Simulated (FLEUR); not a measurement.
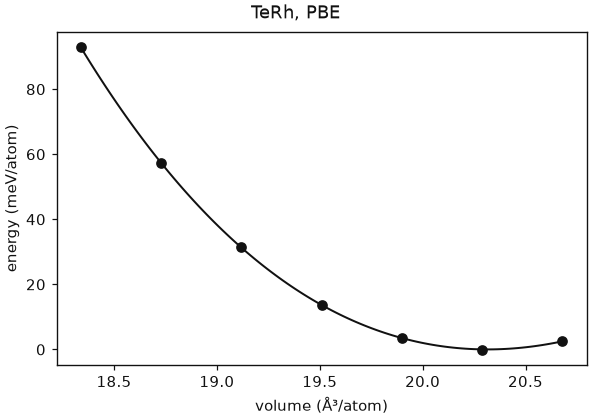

The plot gives the computed energy against volume for TeRh, space group P6_3/mmc (No. 194).

Structure:
```xyz
4
Lattice="3.9900 0.0000 0.0000 -1.9950 3.4554 0.0000 0.0000 0.0000 5.6600" Properties=species:S:1:pos:R:3 pbc="T T T"
Te    1.9950    1.1518    4.2450
Te    0.0000    2.3036    1.4150
Rh    0.0000    0.0000    2.8300
Rh    0.0000    0.0000    0.0000
```

Calculation (FLEUR MaX-R8.1 (later development tree)): all-electron LAPW DFT, no spin polarisation; energies at scaled volumes of the given cell, shape and fractions fixed, counted from the fit's minimum, third-order Birch-Murnaghan fit. Level: PBE.

- k mesh: 8×8×5
- occupations: Fermi–Dirac
- smearing width: 0.05 eV
- potentials: all electron
- program settings: basis FLAPW, kmax 3.82 1/bohr

### How stiff is the solid, and where is its volume at rest?

A third-order Birch–Murnaghan fit gives V0 = 20.32 Å³/atom, B0 = 126 GPa and B′ = 5.0.

Caveats: shape and atomic fractions are frozen while scaling, which makes layered, chain and framework solids too stiff.
